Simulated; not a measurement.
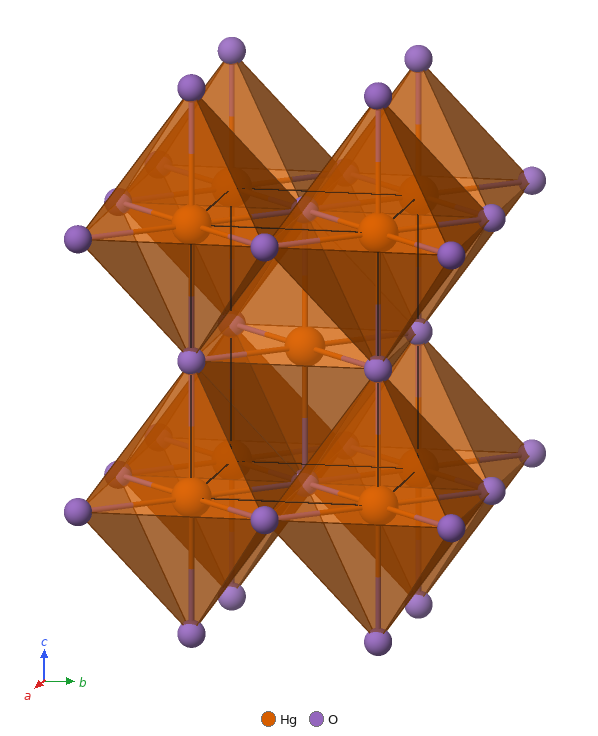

The crystal in a polyhedral representation, seen slightly off an axis. One conventional unit cell is framed, with atoms on its boundary repeated. Some atoms of the next cells are drawn as well. Cell: a = 3.42 Å, b = 3.42 Å, c = 4.98 Å, α = 90.00°, β = 90.00°, γ = 90.00°.

It goes back to a structure as deposited in the Crystallography Open Database. Earlier steps of the study may have refined or changed the cell and positions. It went into a calculation with the program.

### Characterise what is shown.

It has the composition HgO. Space group I4/mmm (No. 139), lattice body-centred tetragonal. Content of the cell: 2 Hg, 2 O (Z = 2). The polyhedra are HgO6 octahedra; they share corners and edges. The coordination shell of Hg holds six O in an octahedral arrangement at about 2.4 to 2.5 Å. Around each O lie six Hg in an octahedral arrangement at about 2.4 to 2.5 Å. The bonds build a three-dimensional framework.

Setup: unnamed code, DFT PBE+D3(BJ), scalar-relativistic, plane waves, PAW; plane waves to 420 eV, k-points about 0.14 Å⁻¹ apart, Gaussian smearing of 0.1 eV, no spin polarisation.

### Is it conducting or gapped at this level?

No gap: in this calculation bands cross the Fermi level.

### Predict the Bader charges.

Hg +0.93 e; O -0.93 e.

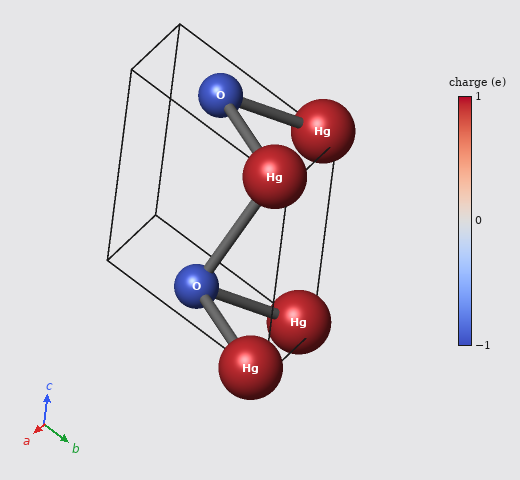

The atoms coloured by those charges. The run's cell of 2 atoms is drawn in a reduced setting, so axes and origin can differ from the first picture.

### Are forces and stress small enough to call this relaxed?

Yes. All forces vanish to within 0.01 eV/Å. The pressure is 0.0 GPa, close to zero.

Run time: the PBE+D3(BJ) single point behind this (2 atoms in its input) needed 2.1 min of wall time on one thread of Arm Neoverse V2. Launch command: `dft run input.yaml --threads 1 --pin off --max-ram 2560MiB --backend cpu --events-out ev --progress --plain --runs-dir out`. The host was shared, so the time is rough. The program was a development build.
